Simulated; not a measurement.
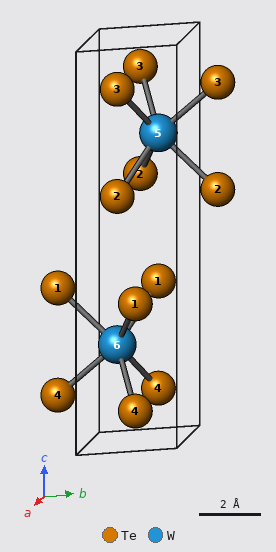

This is crystalline Te$_{2}$W (set up in P6_3/mmc). Style: ball-and-stick. Shown: the cell of the calculation, slightly off an axis.

These are results of DFT PBE+D3(BJ), scalar-relativistic, plane waves, PAW, not measurements. Set-up: plane-wave cutoff 420 eV; k-point mesh 12 × 12 × 2; occupations gaussian; smearing width 0.02 eV; no spin polarisation.

Now this is done to it. Uniaxial strain along c, −3.0 %, is applied. The a and b axes and the atoms are relaxed.

Predict the response.

Cell: a = b 3.500 → 3.512 Å (+0.4 %), c 13.744 → 13.332 Å (−3.0 %). Volume −2.3 %. The largest moves relative to the cell, 0.040 Å, are those of Te1, Te2, Te3 and Te4. Te1 goes along +c. W stays in place. Among the bonded contacts that change: Te–W 2.723 → 2.719 Å. The space group stays P6_3/mmc (No. 194). Energy change: +5.3 meV per atom. The pressure goes from 0.0 to 0.8 GPa. The principal stresses (compression positive) are 2.5 GPa along c and none across it. The gap on the k-mesh: 0.77 eV before, 0.63 eV after.

Drawn alike, the variant:

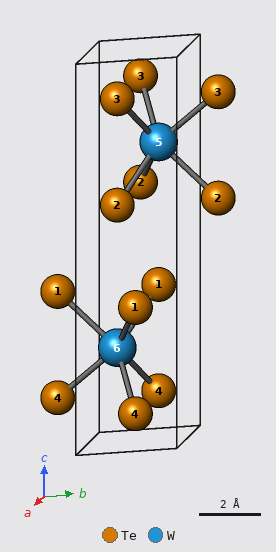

Wall time of the runs with 6 atoms in the input, where recorded: PBE+D3(BJ) single point, 5 s; PBE+D3(BJ) cell relaxation, 99 s. They ran on one thread of Intel Xeon 6975P-C (Granite Rapids). The times give a sense of scale, and aren't a controlled comparison. The hosts were shared, so the times are rough. The program was a development build.
